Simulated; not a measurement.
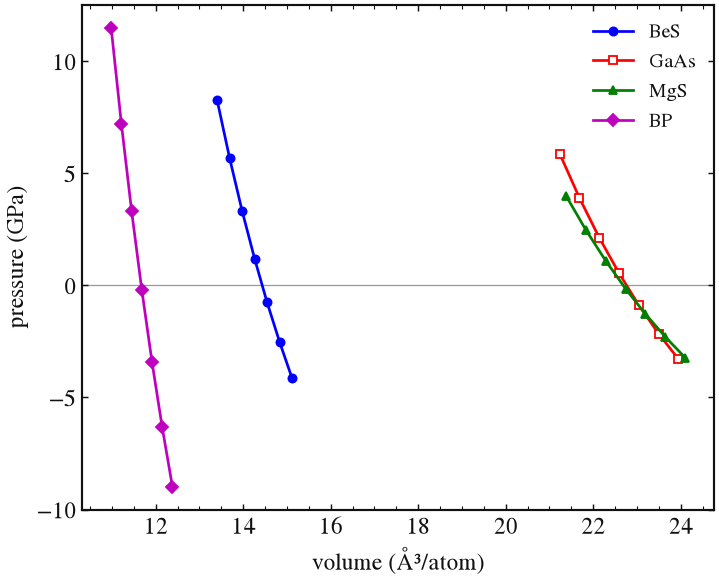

The figure shows the pressure against volume, with one curve for each compound, for BP, BeS, GaAs and MgS (all in space group F-43m (No. 216)).

How it was computed, with an electronic-structure code: all-electron LAPW DFT, no spin polarisation; energies at scaled volumes of the given cell, shape and fractions fixed, counted from the fit's minimum, third-order Birch-Murnaghan fit. Level: r2SCAN.

```
       setting                                   value
   occupations                             Fermi–Dirac
smearing width                                 0.05 eV
    potentials  all electron LAPW, scalar relativistic
```

Settings that differ: BeS: k mesh 9×9×9; GaAs: k mesh 8×8×8; MgS: k mesh 8×8×8; BP: k mesh 10×10×10.

Question: Order the curves by fitted equilibrium volume, smallest first.

Answer: BP 11.667, BeS 14.431, MgS 22.683, GaAs 22.756 Å³/atom.

Question: Order the curves by fitted bulk modulus, smallest first.

Answer: MgS 60.0, GaAs 72.5, BeS 97.3, BP 169.2 GPa.

Question: For BeS: how does the pressure vary with volume?

Answer: It falls from 8.25 GPa at volume 13.40 Å³/atom to −4.14 GPa at 15.12 Å³/atom, and changes sign near 14.43 Å³/atom.

Question: For GaAs: what does the pressure do across the range?

Answer: It falls from 5.88 GPa at volume 21.23 Å³/atom to −3.28 GPa at 23.95 Å³/atom, and changes sign near 22.76 Å³/atom.

Cost: 4 timed runs behind this (r2SCAN equation of state; inputs of 2 atoms) took 35 s to 4.4 min of wall time each, on one thread of Intel Xeon Platinum 8488C (Sapphire Rapids) or Intel Xeon at 2.5 GHz (Skylake/Cascade Lake). The hosts were shared, and the program was a development build.
